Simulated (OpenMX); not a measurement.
# AsP: 7 runs along one coordinate

System: AsP (2 atoms in the cell).
Method: Kohn-Sham DFT of a periodic cell, PBE, OpenMX 2013 PBE set, no spin polarisation (OpenMX 3.8.5).

The 7 runs differ only in the geometry, by an even scaling of the cell at fixed fractional positions. The structure derives from a Materials Project entry.

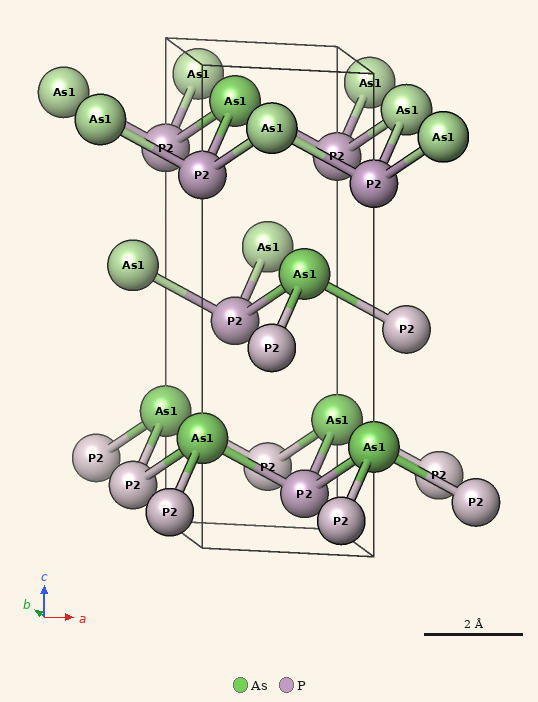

Figure 1. The structure of run 4 (ball-and-stick view of the cell 3 times as large as that of the calculation, set on its symmetry axes, seen slightly off an axis; neighbours outside the cell are drawn fainter; atoms are numbered from 1 in the order of the input). An atom can appear more than once, as a periodic image.

### Input of run 4
```
System.CurrrentDirectory             ./
System.Name                          AsP
DATA.PATH                            ./DFT_DATA13
level.of.stdout                      1
level.of.fileout                     0
Species.Number                       2
<Definition.of.Atomic.Species
  As  As7.0-s3p2d2           As_PBE13
  P   P7.0-s2p2d1f1          P_PBE13
Definition.of.Atomic.Species>

Atoms.Number                         2
Atoms.SpeciesAndCoordinates.Unit     FRAC
<Atoms.SpeciesAndCoordinates
    1  As    0.7725230000    0.7725230000    0.7725230000   7.500  7.500
    2  P     0.2274770000    0.2274770000    0.2274770000   2.500  2.500
Atoms.SpeciesAndCoordinates>

Atoms.UnitVectors.Unit               Ang
<Atoms.UnitVectors
     1.8426322155    1.0638442056    3.3262746275
    -1.8426322155    1.0638442056    3.3262746275
     0.0000000000   -2.1276884113    3.3262746275
Atoms.UnitVectors>

scf.XcType                           GGA-PBE
scf.SpinPolarization                 off
scf.ElectronicTemperature            580.226
scf.energycutoff                     500.0
scf.maxIter                          100
scf.EigenvalueSolver                 band
scf.Kgrid                            9 9 9
scf.Mixing.Type                      rmm-diisk
scf.Init.Mixing.Weight               0.05
scf.Min.Mixing.Weight                0.001
scf.Max.Mixing.Weight                0.3
scf.Mixing.History                   25
scf.Mixing.StartPulay                8
scf.criterion                        1.0e-8
scf.stress.tensor                    on
MD.Type                              nomd
```

Command:
```bash
openmx AsP.dat -nt 1 > AsP.std
```

Run 2 has the same physical settings and fractional positions; its lattice vectors (Å) are:
```
   1.817729    1.049466    3.281319
  -1.817729    1.049466    3.281319
   0.000000   -2.098932    3.281319
```

### Results, with one run withheld

```tsv
run	volume per atom (Å³)	free energy per atom, from the lowest run given (meV)	gap on the mesh (eV)
1	18.388	32.60	0.00
2	18.779	?	?
3	19.170	7.64	0.00
4	19.561	1.94	0.00
5	19.952	0.00	0.04
6	20.344	1.55	0.09
7	20.735	6.46	0.13
```

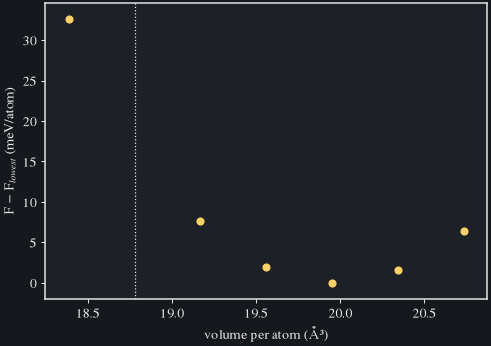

Figure 2. Free energy per atom of the runs given; the dotted line marks run 2.

What should run 2 give?

A cubic polynomial in V^(−2/3) (the Birch–Murnaghan form), fitted to the 6 runs given, misses them by at most 0.06 meV per atom. With x = V^(−2/3) − 0.13725 Å⁻², it reads F = 1.0035 + 1512.9 x + 5.5806e+05 x² − 63575 x³ (meV per atom). At run 2 it gives 17.77 meV per atom, and the run itself gives 17.77. The fit has its minimum at 19.962 Å³ per atom, where V d²F/dV² gives 73.6 GPa. Cell shape and fractional positions are held, so this is the stiffness under even scaling; the relaxed bulk modulus wasn't computed. The gap on the mesh lies between 0.00 eV (run 1) and 0.13 eV (run 7); run 2 has 0.00 eV. These are gaps of this functional on this mesh, which can miss the band edges; they aren't the measured gap.

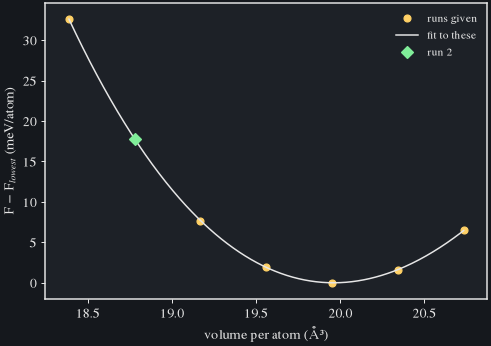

Figure 3. The fit and the withheld run.

### Some lines of the output (run 2)
```
[...]
  Cell_Volume =    253.450869884070 (Bohr^3)
        Total energy (Hartree) at MD = 1
   kloop=0
   kloop=1
   kloop=364
```

Notes: Points of doubt noted for this run: few d functions beyond semicore. With a small basis of atomic orbitals these values can differ much from converged plane-wave results.

Cost: 7 timed runs behind this (PBE single point; inputs of 2 atoms) took 58 to 69 s of wall time each (median 64 s), on one thread of AMD EPYC 9R45 (Zen 5). The hosts were shared, so the times are rough.
